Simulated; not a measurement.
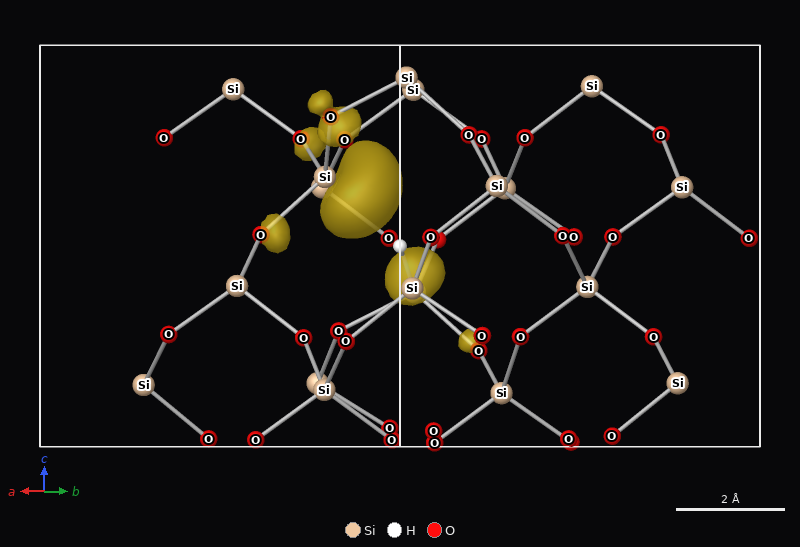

*H on an oxygen site in SiO2 (48-site supercell, relaxed). Density of the Kohn–Sham states between +0.60 and +0.78 eV from the Fermi level (set midway between the highest filled and lowest empty level), scaled to one electron: yellow surface at 0.06 1/Å³, in the supercell (defect at the centre) seen along [110].*

Host space group I-42d; k mesh 2×2×2, Gaussian smearing of 0.05 eV; spin-polarised. Periodic copies of the defect are only 9.5 Å apart, so its states may overlap. The defect started at one place with small seeded moments; other sites and spin states weren't tried.

These are results of an electronic-structure code, DFT PBE, scalar-relativistic, plane waves, PAW, not measurements.

In a PAW calculation such maps are meaningful between the atoms, not at the nuclei.

### Describe this state.

The state is localised: about 90 % of it stands above the even share that like atoms far from the site hold, and about 25 % lies on the two atoms within 1.8 Å of the site, out of 48. The largest shares are on one Si atom 2.0 Å from the site (25 %), the H atom at the site (20 %), one O atom 3.3 Å from the site (15 %) and two O atoms 2.8 Å from the site (15 % together).
- Shares are sums over atomic cells sized by the Bader volumes.
- Projected on a minimal set of atomic orbitals, a measure other than the cells, its character is Si 3s (45 %), Si 3p (35 %) and O 2p (20 %).
- The window holds 1 spin-orbital, empty, all of one spin.
- The perfect supercell's gap on this k mesh is 6.0 eV (semilocal functionals narrow gaps, and a coarse mesh can miss the band edges).

Run times: 24 s (state densities), 4.1 s (perfect supercell) and 2.8 min (neutral defect), on 4 threads of Intel(R) Xeon(R) Platinum 8488C (Sapphire Rapids) (shared host).
